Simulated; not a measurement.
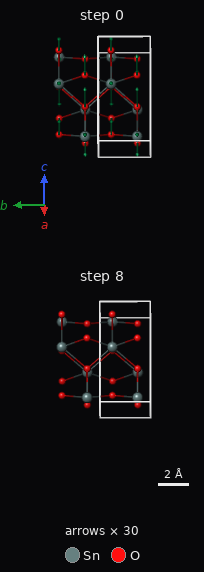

The structure of a crystal of SnO2 (set up in Pnma) (coarse preliminary run) before (top) and after (bottom) a relaxation, at one scale. The green arrows give the displacements (the part carried along by the change of the cell is left out), 30 times their true length.

A ball-and-stick model of the cell of the calculation, repeated 1 × 2 × 1 with one cell outlined, seen from a free direction.

Theory: DFT LDA, scalar-relativistic, plane waves, PAW. (plane-wave cutoff 420 eV; k-point mesh 4 × 6 × 4; occupations gaussian; smearing width 0.1 eV; no spin polarisation; cell and atoms relaxed; force threshold 0.05 eV/Å; at most 80 steps)

**What changed between the two?**

After 6 accepted moves (8 points after the start) the energy has fallen by 32.4 meV per atom. The largest force component goes from 0.37 to 0.0059 eV/Å. Pressure: −11.95 GPa at the start and −0.05 GPa at the end. The SCF was repeated twice at an unchanged geometry on a basis and grid sized afresh for the cell, which shifted the energy by 4.5 meV per atom at most. The largest moves relative to the cell, 0.054 Å, are those of O atoms. Largest moves by element: O 0.054 Å, Sn 0.016 Å. The volume changes by −8.2 %, with a 5.305 → 5.227 Å (−1.5 %), b 3.571 → 3.458 Å (−3.2 %), c 7.310 → 7.030 Å (−3.8 %). Among the contacts that change: O–Sn 2.431 → 2.316 Å, O–Sn 2.298 → 2.240 Å, O–Sn 2.107 → 2.073 Å, O–Sn 2.119 → 2.093 Å. Bond angles that change, for instance: Sn–O–Sn 114.8° → 111.4°, Sn–O–Sn 94.6° → 96.6°. The space group stays Pnma (No. 62).

The LDA cell relaxation behind this (12 atoms in its input) took 3 min of wall time on 2 threads of AMD EPYC (Zen 3), with a peak memory of 0.59 GiB. Launch command: `dft run input.yaml --threads 2 --pin off --max-ram 5120MiB --backend cpu --events-out ev --progress --plain --runs-dir out`. The host was shared, and the program was a development build.
